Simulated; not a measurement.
Single-point calculation of W (part 2 of 2)

Continued. System: W (slab, 16 atoms in the cell). Method: DFT PBE+D3(BJ), scalar-relativistic, plane waves, PAW, no spin polarisation; cutoff 420 eV, 3×3×1 k-mesh, Gaussian smearing of 0.1 eV. The structure derives from an entry of the Crystallography Open Database. It belongs to a series of runs on one base structure; here: the slab at its places in the relaxed adsorbed structure.

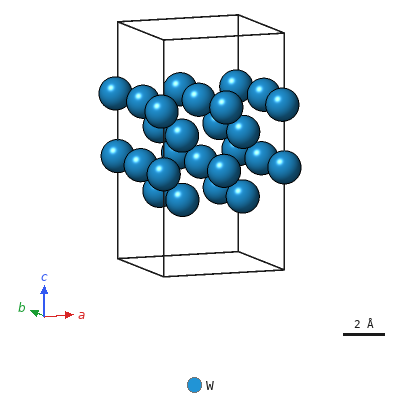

Fig. 1: The structure (spheres-only view of the cell of the calculation, with the vacuum cut short, seen slightly off an axis). An atom can appear more than once, as a periodic image.

Output, continued
```
  k-point 2: bands = ["-71.0908", "-71.0527", "-71.0436", "-71.0284", "-71.0144", "-71.0098", "-71.0040", "-70.9936", "-70.9732", "-70.9684", "-70.9656", "-70.9557", "-70.9422", "-70.9279", "-70.9140", "-70.8938", "-35.9997", "-35.9865", "-35.9527", "-35.8528", "-35.8083", "-35.7943", "-35.7649", "-35.6669", "-35.6507", "-35.6278", "-35.5699", "-35.5664", "-35.5169", "-35.4955", "-35.4713", "-35.4674", "-35.4114", "-35.3745", "-35.3353", "-35.3171", "-35.2870", "-35.2624", "-35.2341", "-35.2065", "-35.1827", "-35.1745", "-35.1694", "-35.1195", "-35.1063", "-35.0965", "-35.0312", "-35.0072", "-34.9989", "-34.9913", "-34.9666", "-34.9554", "-34.9349", "-34.9196", "-34.9143", "-34.8637", "-34.8418", "-34.8375", "-34.8255", "-34.7794", "-34.7380", "-34.7085", "-34.6927", "-34.6825", "-5.0386", "-3.6431", "-2.9061", "-2.6090", "-2.2302", "-2.1581", "-2.0781", "-2.0158", "-1.9594", "-1.6753", "-1.5663", "-1.3824", "-1.3289", "-1.1819", "-1.1527", "-0.7484", "-0.6714", "-0.4765", "-0.3709", "-0.1314", "-0.0914", "0.0156", "0.0655", "0.1144", "0.1554", "0.4268", "0.4412", "0.5151", "0.5199", "1.0649", "1.1028", "1.2522", "1.3523", "1.3904", "1.4687", "1.5670", "1.6914", "1.9642", "1.9711", "2.0004", "2.1256", "2.1445", "2.1853", "2.3747", "2.4824", "2.5308", "2.6043", "2.7372", "2.8934", "3.0888", "3.1111", "3.1744", "3.2288", "3.6320", "3.7853", "3.8400", "4.0485", "4.1341", "4.1637", "4.2414", "4.3828", "4.4982", "4.5176", "4.5648", "4.5889", "4.7051", "4.7313", "4.8347", "5.0818", "5.1488", "5.1726"]
  k-point 4: bands = ["-71.0765", "-71.0555", "-71.0361", "-71.0348", "-71.0262", "-71.0202", "-71.0078", "-71.0037", "-70.9667", "-70.9619", "-70.9573", "-70.9507", "-70.9436", "-70.9261", "-70.9114", "-70.8996", "-35.9738", "-35.9547", "-35.8939", "-35.8524", "-35.7750", "-35.7352", "-35.7026", "-35.6855", "-35.6550", "-35.6269", "-35.6227", "-35.6047", "-35.5504", "-35.5169", "-35.4876", "-35.4759", "-35.4367", "-35.4084", "-35.3382", "-35.3306", "-35.3083", "-35.2791", "-35.2660", "-35.2595", "-35.2380", "-35.1672", "-35.1401", "-35.1220", "-35.0535", "-35.0417", "-35.0376", "-35.0168", "-35.0087", "-34.9712", "-34.9677", "-34.9437", "-34.9276", "-34.9157", "-34.9118", "-34.8749", "-34.8609", "-34.8141", "-34.8054", "-34.7902", "-34.7456", "-34.7060", "-34.6921", "-34.6758", "-4.4676", "-3.1886", "-3.1499", "-2.4306", "-2.3916", "-2.0680", "-1.8745", "-1.6977", "-1.4169", "-1.2699", "-1.2569", "-1.2474", "-0.9058", "-0.8507", "-0.8055", "-0.7570", "-0.6148", "-0.6098", "-0.5633", "-0.2893", "-0.2215", "-0.0529", "0.0428", "0.0464", "0.1467", "0.1887", "0.2379", "0.4679", "0.6198", "0.7032", "0.7683", "0.7873", "0.9766", "1.0118", "1.0275", "1.0296", "1.1106", "1.4712", "1.5518", "1.6537", "1.7676", "1.8057", "2.1138", "2.3567", "2.4623", "2.4767", "2.5406", "2.5710", "2.8240", "2.8583", "2.8650", "3.1484", "3.3185", "3.5021", "3.5461", "3.7125", "3.8986", "4.0591", "4.0986", "4.2077", "4.2446", "4.2990", "4.4258", "4.5001", "4.7359", "4.7935", "4.8067", "4.8198", "4.9615", "5.0625", "5.1354"]
```

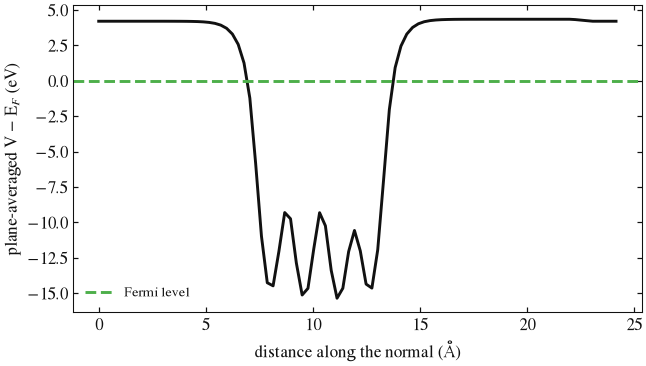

Fig. 2: Plane average of the electrostatic potential energy of an electron across the cell, from the Fermi level. The vacuum level lies 4.34 eV above the Fermi level on the upper side and 4.20 eV on the lower.

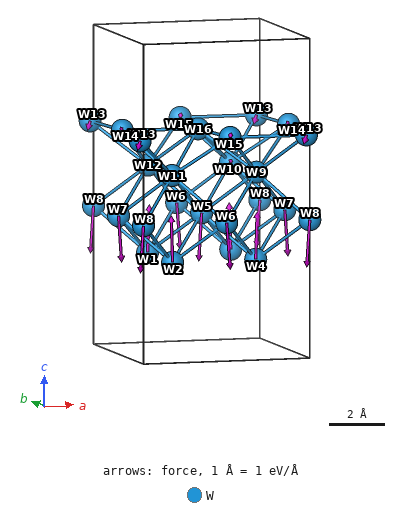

Fig. 3: Forces on the atoms as pink arrows (ball-and-stick view of the cell of the calculation, with the vacuum cut short, seen slightly off an axis; atoms are numbered from 1 in the order of the input); the smallest are left out. The largest act on W5 (1.80 eV/Å); W6 (1.79 eV/Å); W7 (1.78 eV/Å); W1 (1.76 eV/Å), among others. The geometry is not a stationary point of this energy.

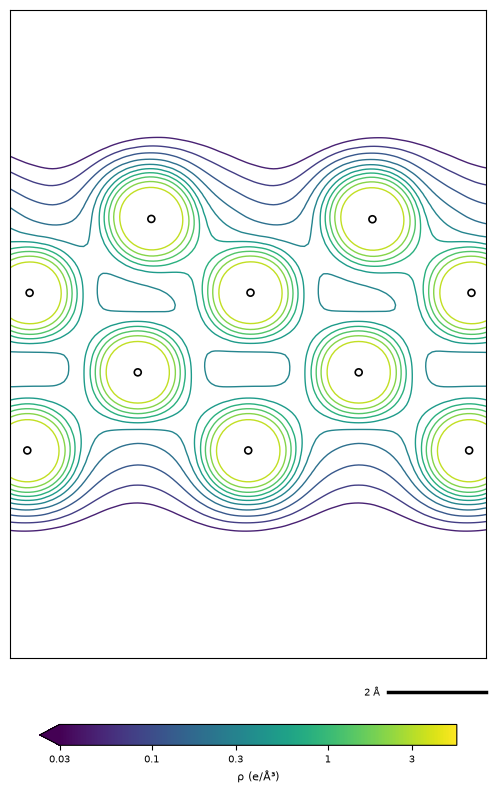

Fig. 4: Valence charge density (pseudo) on the (11̄0) plane of the calculation cell, a cut from vacuum to vacuum. Circles mark the nuclei in the plane (W). Atoms in the plane: W. W–W (2.50 Å): ρ at the midpoint is about 0.67 e/Å³. W–W (2.72 Å): ρ is about 0.42 e/Å³ halfway. W–W (2.74 Å): ρ is about 0.44 e/Å³ halfway. W–W (2.79 Å): ρ is about 0.38 e/Å³ halfway. W–W (2.88 Å): ρ at the midpoint is about 0.34 e/Å³. The density dies away to nearly zero in the vacuum. The fields are those of the smooth PAW valence density.

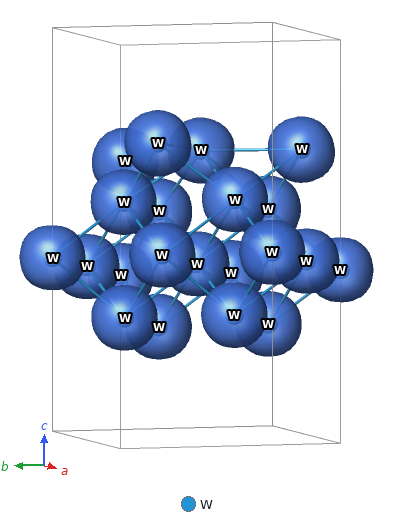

Fig. 5: Isosurface of the valence charge density (pseudo) at 1 e/Å³ (blue), seen at an oblique angle. Sticks mark near contacts. At this value the density breaks into separate islands; it holds about 65 % of the electrons treated as valence (semicore included). It is pinched off along the W–W (2.50 Å), W–W (2.70 Å), W–W (2.75 Å) and W–W (2.79 Å) contacts. On the grid the lowest density along these lines, outside the cores, is 0.67 e/Å³ (W–W, 2.50 Å), 0.46 e/Å³ (W–W, 2.70 Å), 0.4 e/Å³ (W–W, 2.75 Å) and 0.38 e/Å³ (W–W, 2.79 Å).

This output came from the following input.

Input file
```yaml
crystal:
  lattice:
    - [6.3187499463, 0.0, 0.0]
    - [0.0, 6.3187499463, 0.0]
    - [0.0, 0.0, 24.4233624597]
  atoms:
    - { symbol: W, position: [0.25, 0.75, 0.3275552256] }
    - { symbol: W, position: [0.25, 0.25, 0.3275552256] }
    - { symbol: W, position: [0.75, 0.75, 0.3275552256] }
    - { symbol: W, position: [0.75, 0.25, 0.3275552256] }
    - { symbol: W, position: [0.5, 0.5, 0.392234587] }
    - { symbol: W, position: [0.5, 0.0, 0.392234587] }
    - { symbol: W, position: [0.0, 0.5, 0.392234587] }
    - { symbol: W, position: [0.0, 0.0, 0.392234587] }
    - { symbol: W, position: [0.7556208879, 0.2547993623, 0.4580679686] }
    - { symbol: W, position: [0.7456746569, 0.7454911418, 0.4580262713] }
    - { symbol: W, position: [0.2454827902, 0.2454921299, 0.4580099874] }
    - { symbol: W, position: [0.2545200051, 0.7556960063, 0.4581973216] }
    - { symbol: W, position: [-0.0288883322, -0.0291905546, 0.5206516771] }
    - { symbol: W, position: [0.0314346822, 0.5299172093, 0.5192601575] }
    - { symbol: W, position: [0.5305666464, 0.0315183294, 0.5189950543] }
    - { symbol: W, position: [0.4691050533, 0.4702113303, 0.5193472238] }
basis:
  ecutwfc: 420
kpoints:
  mp_grid: { grid: [3, 3, 1] }
hamiltonian:
  xc: pbe
  dispersion: d3bj
scf:
  occupations: { method: gaussian, width: 0.1 }
output:
  forces: true
  eigenvalues: true
  write_density: true
  volumetric_format: npy
efield:
  axis: 3
  dipole_correction: true
  ramp_width: 0.04
```

Command:
```bash
dft run input.yaml --threads 4 --pin off --max-ram 10240MiB --backend cpu --events-out ev --progress --plain --runs-dir out
```

Summary

```tsv
quantity	value
outcome	converged
electrons treated	224
free energy	−166143.3888 eV
vacuum level above the Fermi level, top face	4.34 eV
vacuum level above the Fermi level, bottom face	4.20 eV
Fermi energy	2.782 eV
gap on the k-point mesh	0.08 eV
vacuum level above the Fermi level (upper face)	4.34 eV
largest force (length of the vector)	1.796 eV/Å
hardware	4 threads of Intel Xeon @ 2.50GHz (Skylake/Cascade Lake), 16 GiB of memory available, shared host
wall time	19 s (CPU time 73 s)
peak memory	2.5 GiB
```

Notes

Spin–orbit coupling is left out, which matters for W.
